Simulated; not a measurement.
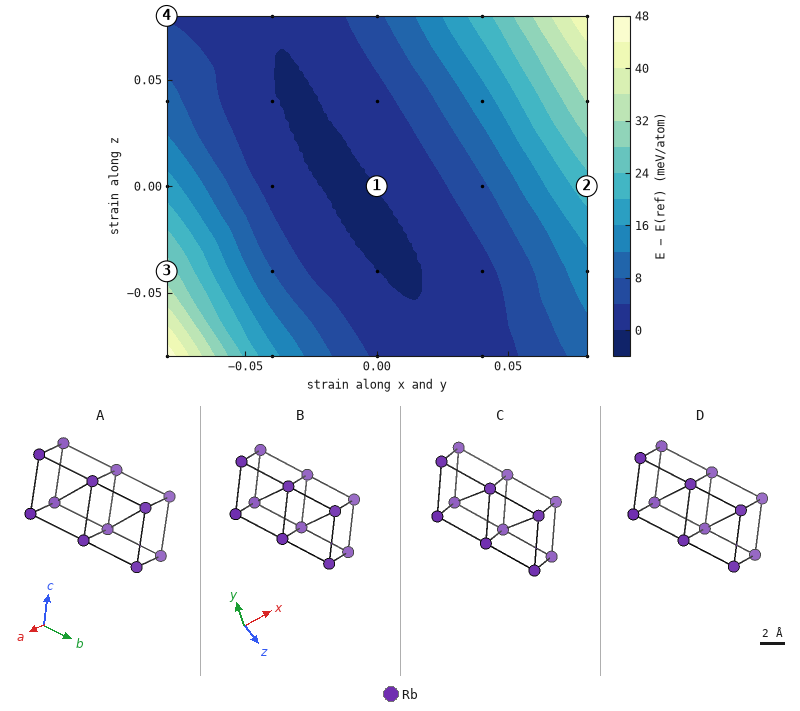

Solid Rb (Im-3m): the cell is strained equally along x and y and separately along z, with the atoms kept at their fractional coordinates. x, y and z are the Cartesian axes of the input. The map is interpolated between the computed points (dots). The frames are shuffled; each belongs to one numbered point. The picture is a ball-and-stick view of the cell of the calculation, repeated 1 × 2 × 1 with one cell outlined, seen slightly off an axis.

Theory: DFT PBEsol, scalar-relativistic, plane waves, PAW. Settings: plane-wave cutoff 420 eV; k-point mesh 12 × 12 × 12; occupations gaussian; smearing width 0.15 eV; no spin polarisation. Energies (free energies at the smearing named) are counted from the cell as listed in its source, which wasn't relaxed.

Which frame belongs to which numbered point?

Answer. Point 1 is frame D, at (0.000, 0.000) and 0.0 meV/atom; 2 is frame A, at (0.080, 0.000) and 22.1 meV/atom; 3 is frame B, at (−0.080, −0.040) and 30.0 meV/atom; 4 is frame C, at (−0.080, 0.080) and 3.7 meV/atom. In pairs of (strain along x and y; strain along z): the lowest computed points lie at (0.000, 0.000), (0.000, −0.040) (0.0 meV/atom), the highest at (−0.080, −0.080) (46.5 meV/atom). The valley is tilted: raising the in-plane strain is made harder by raising the strain along z. Over the ranges scanned the energy rises more along the first axis, the in-plane strain. The pressure runs from −0.5 GPa at (0.080, 0.080) to 1.0 GPa at (−0.080, −0.080).

Timing: 24 of the runs behind this (PBEsol single point) took 2.7 to 12 s of wall time each (median 7.8 s), on one thread of Arm Neoverse V1. Launch command: `dft run input.yaml --threads 1 --pin off --max-ram 2560MiB --backend cpu --events-out ev --progress --plain --runs-dir out`. The hosts were shared with other jobs. The program was a development build.
